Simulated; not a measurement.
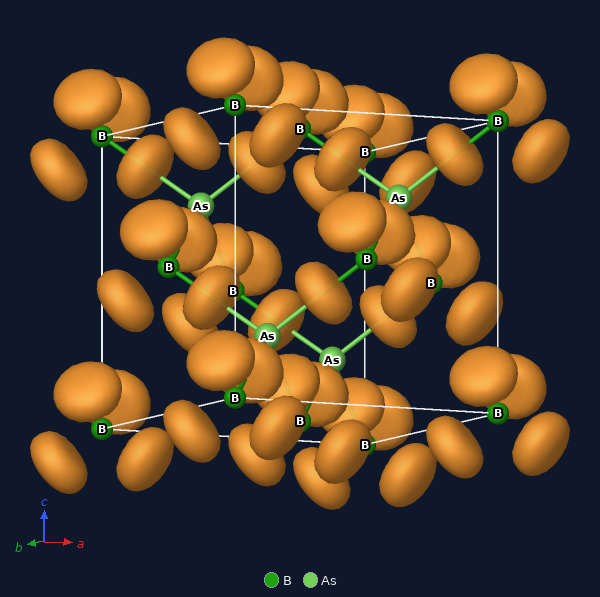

BAs. Isosurface of the ELF at 0.75 (orange), seen at an oblique angle. Only the valence region is drawn (cores and ρ < 0.01 e/Å³ removed). Sticks mark near contacts.

Space group F-43m.

The calculation used DFT PBE, scalar-relativistic, plane waves, PAW.

In a PAW calculation such maps are meaningful between the atoms, not at the nuclei.

### What do the ELF domains correspond to?

At this value the surface marks out 16 regions between bonded As–B atoms (shared pairs), counted in one cell of 8 atoms. Regions shared between cells count once. Profiles from the grid: B–As (2.08 Å): the ELF peaks at about 0.90 between the atoms; a shared electron pair.

### Does the calculation make it a metal, or give it a gap?

It is gapped, with a Kohn–Sham gap of 1.2 eV on the k-point mesh, an upper bound to the gap of this method.

A run of the PBE cell relaxation behind this (2 atoms in its input) needed 18 s of wall time on one thread of AMD EPYC (Zen 3), with a peak memory of 0.33 GiB. The host was shared, so the time is rough. The program was a development build.
